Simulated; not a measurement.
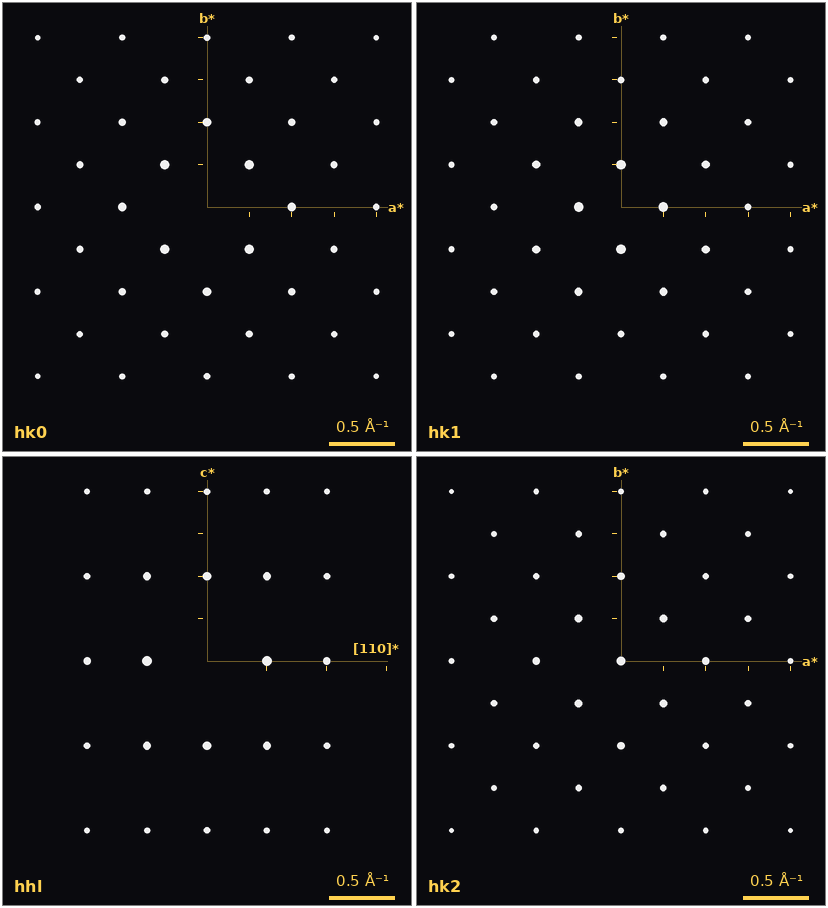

Four undistorted layers of reciprocal space, calculated for a single crystal (X-rays, kinematic |F|², B = 0.5 Å²). Tick marks count the reciprocal lattice steps of the conventional cell along each axis.

### What cell do the layers give?

a* = 0.331, b* = 0.331, c* = 0.331 Å⁻¹; the cell is cubic with a = 3.02 Å.

### List the systematic absences.

Reflections are present only under these conditions. hkl: h + k + l = 2n; hk0: h + k = 2n; hhl: l = 2n; h00: h = 2n. The lattice is body-centred (I).

### Which space groups fit?

The intensities have Laue symmetry m-3m (the hk0 layer shows 4mm, hk1 shows 4mm). With these conditions the candidates are I432 (No. 211), I-43m (No. 217), Im-3m (No. 229). Diffraction geometry alone does not choose among them; the structure has Im-3m. The compound is V. Structure: the input geometry of an electronic-structure calculation (not necessarily at equilibrium).

The calculation behind this (2 atoms in its input) took 4.8 s of wall time on 2 threads (processor not recorded). The program was a development build.
